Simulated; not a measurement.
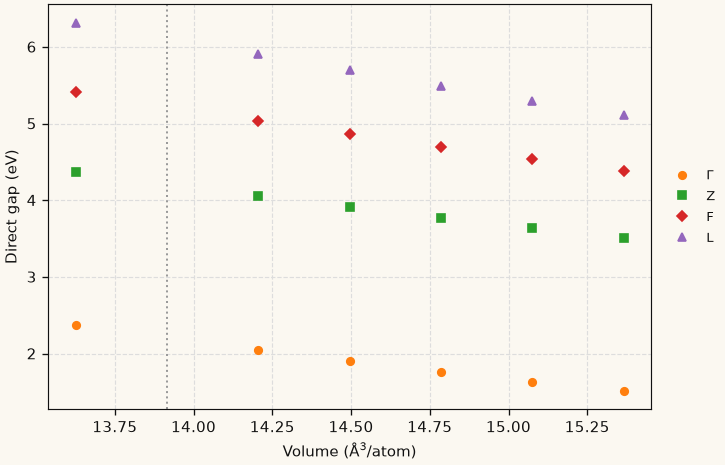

Direct gap at each named k point. In reduced coordinates of the cell that was run, Z is (0.5, 0.5, 0.5), F is (0.5, 0.5, 0) and L is (0.5, 0, 0). One run is left out (dotted line).

System: SnO2, space group R-3m (No. 166), 3 atoms in the primitive cell. The cell is scaled at fixed shape and fractional positions. At 14.50 Å³/atom, a = 3.234 Å, c = 14.402 Å (hexagonal axes). Method: LDA, all-electron LAPW, no spin polarisation, no spin-orbit coupling, 10×10×10 k mesh.

| volume | Γ (eV) | Z (eV) | F (eV) | L (eV) | pressure (GPa) |
| --- | --- | --- | --- | --- | --- |
| 13.63 Å³/atom | 2.37 | 4.37 | 5.41 | 6.31 | −0.1 |
| 14.21 Å³/atom | 2.04 | 4.05 | 5.04 | 5.91 | −6.5 |
| 14.50 Å³/atom | 1.90 | 3.91 | 4.86 | 5.69 | −9.1 |
| 14.79 Å³/atom | 1.76 | 3.77 | 4.69 | 5.49 | −11.4 |
| 15.08 Å³/atom | 1.63 | 3.63 | 4.53 | 5.30 | −13.5 |
| 15.37 Å³/atom | 1.52 | 3.51 | 4.38 | 5.11 | −15.3 |

Estimate the values at 13.92 Å³/atom.

Answer. Fits through the other points against the logarithm of the volume give 2.20 eV at Γ (a parabola), 4.21 eV at Z (a straight line), 5.22 eV at F (a straight line) and 6.11 eV at L (a straight line). The run itself gives 2.20, 4.21, 5.22 and 6.11 eV, within 0.01 eV of the estimates.

What are the deformation potentials dE/d ln V?

Answer. Straight lines against ln V have slopes of −7.1 eV at Γ, −7.2 eV at Z, −8.6 eV at F and −10.1 eV at L.

The smallest gap over all k points computed is 2.19, 2.04, 1.90, 1.78, 1.66, 1.54 and 1.44 eV in turn; it lies up to 0.18 eV under the lowest value plotted. LDA, GGA and most meta-GGA functionals understate gaps. The usual form of SnO2 is rutile. 15.08 Å³/atom and 15.37 Å³/atom: forces of over 1 eV/Å show positions far from the minimum, so gaps and moduli don't describe the material at rest.

Run times: 7 timed runs behind this (LDA single point; inputs of 3 atoms) took 22 to 26 s of wall time each (median 25 s), on 2 threads of Arm Neoverse V1. Launch command: `dft run input.yaml --threads 2 --pin off --max-ram 8192MiB --backend cpu --events-out ev --progress --plain --runs-dir out`. The hosts were shared, and the program was a development build.
